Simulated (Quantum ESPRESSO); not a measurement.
# AgCl (Chlorargyrite) (Fm-3m) in Quantum ESPRESSO: further runs, part 2 of 2

Quantum ESPRESSO 7.5. Earlier steps stand in the parts before.

## Step 3: Band structure, RPBE

Contents of pw.in:

```
&CONTROL
  calculation = 'scf'
  prefix = 'pwscf'
  outdir = './tmp'
  pseudo_dir = './pseudo'
  tprnfor = .true.
  tstress = .true.
  disk_io = 'low'
/
&SYSTEM
  ibrav = 0
  A = 3.86787409
  nat = 2
  ntyp = 2
  ecutwfc = 70
  nbnd = 20
  input_dft = 'rpbe'
  occupations = 'smearing'
  smearing = 'fd'
  degauss = 0.00367493
/
&ELECTRONS
  conv_thr = 4d-10
  electron_maxstep = 120
  mixing_beta = 0.5
/
ATOMIC_SPECIES
Ag   107.8682 Ag_ONCV_PBE-1.2.upf
Cl    35.4500 Cl_ONCV_PBE-1.2.upf
CELL_PARAMETERS alat
   0.0000000000    0.7071067818    0.7071067818
   0.7071067818    0.0000000000    0.7071067818
   0.7071067818    0.7071067818    0.0000000000
ATOMIC_POSITIONS alat
Ag     0.0000000000    0.0000000000    0.0000000000
Cl     0.7071067818    0.7071067818    0.7071067818
K_POINTS automatic
8 8 8 0 0 0
```

Contents of bands.in:

```
&CONTROL
  calculation = 'bands'
  prefix = 'pwscf'
  outdir = './tmp'
  pseudo_dir = './pseudo'
  disk_io = 'low'
  verbosity = 'high'
/
&SYSTEM
  ibrav = 0
  A = 3.86787409
  nat = 2
  ntyp = 2
  ecutwfc = 70
  nbnd = 20
  input_dft = 'rpbe'
  occupations = 'smearing'
  smearing = 'fd'
  degauss = 0.00367493
/
&ELECTRONS
  conv_thr = 1d-08
  electron_maxstep = 120
  mixing_beta = 0.5
  diago_full_acc = .true.
  startingwfc = 'random'
/
ATOMIC_SPECIES
Ag   107.8682 Ag_ONCV_PBE-1.2.upf
Cl    35.4500 Cl_ONCV_PBE-1.2.upf
CELL_PARAMETERS alat
   0.0000000000    0.7071067818    0.7071067818
   0.7071067818    0.0000000000    0.7071067818
   0.7071067818    0.7071067818    0.0000000000
ATOMIC_POSITIONS alat
Ag     0.0000000000    0.0000000000    0.0000000000
Cl     0.7071067818    0.7071067818    0.7071067818
K_POINTS crystal
60
 0.0000000000  0.0000000000  0.0000000000 1
 0.0625000000  0.0000000000  0.0625000000 1
 0.1250000000  0.0000000000  0.1250000000 1
 0.1875000000  0.0000000000  0.1875000000 1
 0.2500000000  0.0000000000  0.2500000000 1
 0.3125000000  0.0000000000  0.3125000000 1
 0.3750000000  0.0000000000  0.3750000000 1
 0.4375000000  0.0000000000  0.4375000000 1
 0.5000000000  0.0000000000  0.5000000000 1
 0.5000000000  0.0625000000  0.5625000000 1
 0.5000000000  0.1250000000  0.6250000000 1
 0.5000000000  0.1875000000  0.6875000000 1
 0.5000000000  0.2500000000  0.7500000000 1
 0.4375000000  0.3125000000  0.7500000000 1
 0.3750000000  0.3750000000  0.7500000000 1
 0.3375000000  0.3375000000  0.6750000000 1
 0.3000000000  0.3000000000  0.6000000000 1
 0.2625000000  0.2625000000  0.5250000000 1
 0.2250000000  0.2250000000  0.4500000000 1
 0.1875000000  0.1875000000  0.3750000000 1
 0.1500000000  0.1500000000  0.3000000000 1
 0.1125000000  0.1125000000  0.2250000000 1
 0.0750000000  0.0750000000  0.1500000000 1
 0.0375000000  0.0375000000  0.0750000000 1
 0.0000000000  0.0000000000  0.0000000000 1
 0.0625000000  0.0625000000  0.0625000000 1
 0.1250000000  0.1250000000  0.1250000000 1
 0.1875000000  0.1875000000  0.1875000000 1
 0.2500000000  0.2500000000  0.2500000000 1
 0.3125000000  0.3125000000  0.3125000000 1
 0.3750000000  0.3750000000  0.3750000000 1
 0.4375000000  0.4375000000  0.4375000000 1
 0.5000000000  0.5000000000  0.5000000000 1
 0.5250000000  0.4500000000  0.5250000000 1
 0.5500000000  0.4000000000  0.5500000000 1
 0.5750000000  0.3500000000  0.5750000000 1
 0.6000000000  0.3000000000  0.6000000000 1
 0.6250000000  0.2500000000  0.6250000000 1
 0.5833333333  0.2500000000  0.6666666667 1
 0.5416666667  0.2500000000  0.7083333333 1
 0.5000000000  0.2500000000  0.7500000000 1
 0.5000000000  0.2857142857  0.7142857143 1
 0.5000000000  0.3214285714  0.6785714286 1
 0.5000000000  0.3571428571  0.6428571429 1
 0.5000000000  0.3928571429  0.6071428571 1
 0.5000000000  0.4285714286  0.5714285714 1
 0.5000000000  0.4642857143  0.5357142857 1
 0.5000000000  0.5000000000  0.5000000000 1
 0.4821428571  0.4821428571  0.5357142857 1
 0.4642857143  0.4642857143  0.5714285714 1
 0.4464285714  0.4464285714  0.6071428571 1
 0.4285714286  0.4285714286  0.6428571429 1
 0.4107142857  0.4107142857  0.6785714286 1
 0.3928571429  0.3928571429  0.7142857143 1
 0.3750000000  0.3750000000  0.7500000000 1
 0.6250000000  0.2500000000  0.6250000000 1
 0.5937500000  0.1875000000  0.5937500000 1
 0.5625000000  0.1250000000  0.5625000000 1
 0.5312500000  0.0625000000  0.5312500000 1
 0.5000000000  0.0000000000  0.5000000000 1
```

Potentials or basis: SG15 PBE 1.2.

The run is started by

```bash
OMP_NUM_THREADS=1 pw.x -in pw.in > pw.out
OMP_NUM_THREADS=1 pw.x -in bands.in > bands.out
```

Run time: 69 s. Hardware: 1 thread of Arm Neoverse V1, shared host; peak memory 0.1 GiB.

The run converged. Its results:

```
Free energy             : -4326.4260 eV
Pressure                : 7.5 GPa
Band gap on the k mesh  : 1.17 eV, indirect (least direct gap 3.53 eV)
Band gap along the path : 1.17 eV, indirect (least direct gap 3.37 eV)
```

Levels at the corners of the path, in eV from the valence-band top:
| point | band 9 | band 10 | band 11 | band 12 | band 13 | band 14 | band 15 | band 16 | band 17 | band 18 |
| --- | --- | --- | --- | --- | --- | --- | --- | --- | --- | --- |
| Γ | -2.53 | -2.53 | -2.45 | -2.45 | -2.45 | 1.17 | 11.06 | 11.06 | 11.06 | 12.71 |
| X | -2.92 | -2.33 | -2.06 | -2.06 | -1.94 | 2.59 | 8.20 | 9.01 | 11.98 | 11.98 |
| W | -2.10 | -2.10 | -2.06 | -2.04 | -1.23 | 4.47 | 8.15 | 8.15 | 8.33 | 13.92 |
| K | -2.43 | -2.12 | -1.94 | -1.72 | -1.10 | 3.86 | 7.51 | 8.44 | 10.17 | 12.05 |
| Γ | -2.53 | -2.53 | -2.45 | -2.45 | -2.45 | 1.17 | 11.06 | 11.06 | 11.06 | 12.71 |
| L | -2.19 | -2.19 | -1.85 | 0.00 | 0.00 | 4.43 | 6.96 | 7.89 | 7.89 | 13.99 |
| U | -2.43 | -2.12 | -1.94 | -1.72 | -1.10 | 3.86 | 7.51 | 8.44 | 10.17 | 12.05 |
| W | -2.10 | -2.10 | -2.06 | -2.04 | -1.23 | 4.47 | 8.15 | 8.15 | 8.33 | 13.92 |
| L | -2.19 | -2.19 | -1.85 | 0.00 | 0.00 | 4.43 | 6.96 | 7.89 | 7.89 | 13.99 |
| K | -2.43 | -2.12 | -1.94 | -1.72 | -1.10 | 3.86 | 7.51 | 8.44 | 10.17 | 12.05 |
| U | -2.43 | -2.12 | -1.94 | -1.72 | -1.10 | 3.86 | 7.51 | 8.44 | 10.17 | 12.05 |
| X | -2.92 | -2.33 | -2.06 | -2.06 | -1.94 | 2.59 | 8.20 | 9.01 | 11.98 | 11.98 |

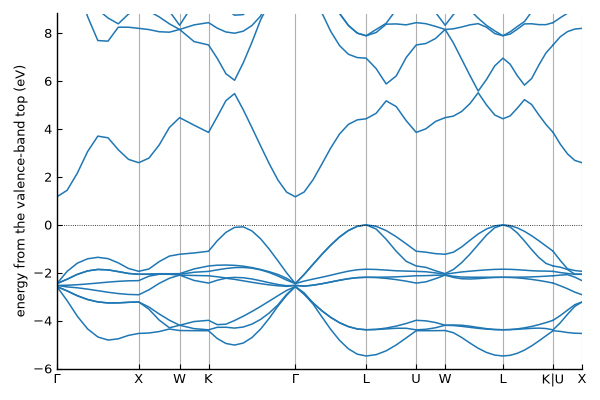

Bands along the path. Deeper bands lie below the picture.

Caveat: the potentials were made for another functional, which shifts forces and pressure; this potential file gives levels or pressures that part from those of other sets.

## Step 4: Against experiment

Step 2. A measured gap of AgCl is 3.249 eV (indirect; a printed reference work, data compilation); the calculated 0.96 eV misses it by -2.29 eV. So large a miss can be the level of theory's own, or it may mean another phase, state or a wrong row. Spin-orbit coupling on Ag is left out. The value is that of PBE, without temperature or zero-point motion. Semilocal functionals fall short of measured gaps as a rule.

Step 3. Against the measured gap of AgCl, 3.249 eV (indirect; a printed reference work, data compilation), the calculated 1.17 eV is off by -2.08 eV. So large a miss can be the level of theory's own, or it may mean another phase, state or a wrong row. Spin-orbit coupling on Ag is left out. The value is that of RPBE, without temperature or zero-point motion. Semilocal functionals fall short of measured gaps as a rule.
